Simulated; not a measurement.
System: ZrS₃ (a slab or sheet, periodic in two directions).

Starting cell:
```
CELL_PARAMETERS angstrom
3.61038 0.00000 0.00000
0.00000 5.10083 0.00000
0.00000 0.00000 37.86288
ATOMIC_POSITIONS crystal
S 0.25000 0.63265 0.42206
S 0.25000 0.22357 0.42211
Zr 0.75000 0.42833 0.46352
S 0.75000 0.92834 0.48702
S 0.25000 0.42841 0.51298
Zr 0.25000 0.92842 0.53648
S 0.75000 0.13318 0.57789
S 0.75000 0.72410 0.57794
```

Input of one of the runs behind the figure:
```
crystal:
  lattice:
    - [3.6103769529, 0.0, 0.0]
    - [0.0, 5.1008305048, 0.0]
    - [0.0, 0.0, 37.8628839904]
  atoms:
    - { symbol: S, position: [0.25, 0.6326481805, 0.4220561947] }
    - { symbol: S, position: [0.25, 0.223573058, 0.4221135744] }
    - { symbol: Zr, position: [0.75, 0.4283282083, 0.463519335] }
    - { symbol: S, position: [0.75, 0.9283398397, 0.487023725] }
    - { symbol: S, position: [0.25, 0.4284088863, 0.512976275] }
    - { symbol: Zr, position: [0.25, 0.9284205177, 0.536480665] }
    - { symbol: S, position: [0.75, 0.133175668, 0.5778864256] }
    - { symbol: S, position: [0.75, 0.7241005455, 0.5779438053] }
  periodic: [true, true, false]
basis:
  ecutwfc: 420
kpoints:
  mp_grid: { grid: [8, 6, 1] }
  band_path:
    path:
      - [0, 0, 0]
      - [0.5, 0, 0]
      - [0.5, 0.5, 0]
      - [0, 0.5, 0]
      - [0, 0, 0]
      - [0.5, 0.5, 0]
    npoints: 8
hamiltonian:
  xc: pbe
  dispersion: d3bj
scf:
  occupations: { method: gaussian, width: 0.02 }
output:
  forces: true
  stress: true
  eigenvalues: true
efield:
  axis: 3
  amplitude: -0.2
```

Launched with:
```bash
dft run input.yaml --threads 2 --pin off --max-ram 5120MiB --backend cpu --events-out ev --progress --plain --runs-dir out
```

How it was computed, with an electronic-structure code: a free-standing sheet in an external electric field along +c, atoms held, the sheet is isolated along c, plane waves with PAW datasets, Γ-centred k mesh. Level: PBE with D3(BJ), no spin polarisation.

wave cutoff 420 eV; k mesh 8×6×1; occupations Gaussian; smearing width 0.02 eV; cell kind slab; boundary isolated.

Describe the result: the energy change against field along the normal. The field along the normal takes the values −0.20, 0.00, 0.10, 0.20, 0.35 V/Å.

A parabola through the points at small field, E = −pF − αF²/2, gives a polarisability α of 0.75 e·Å²/V per cell and a dipole p of 0.000 e·Å, zero within the fit. Among the computed points the energy change is highest at 0.00 V/Å and falls on both sides, to −15.08 meV/cell at −0.20 V/Å and −46.18 meV/cell at 0.35 V/Å, as the field polarises the system.

```csv
field along the normal (V/Å),energy change (meV/cell)
-0.20,-15.08
0.00,0.00
0.10,-3.77
0.20,-15.08
0.35,-46.18
```

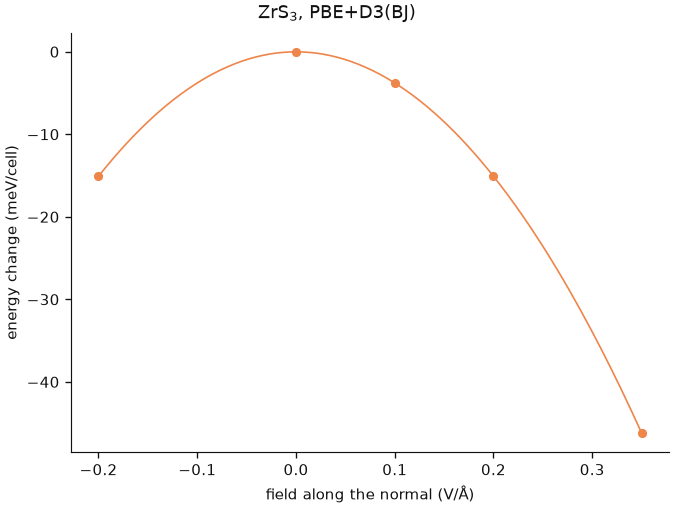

Limits of the calculation: xc potential rough in thin density.

Run times: 4 timed runs behind this (PBE+D3(BJ) single point; inputs of 8 atoms) took 2 to 2.1 min of wall time each, on 2 threads of Arm Neoverse N1. The hosts were shared, and the program was a development build.
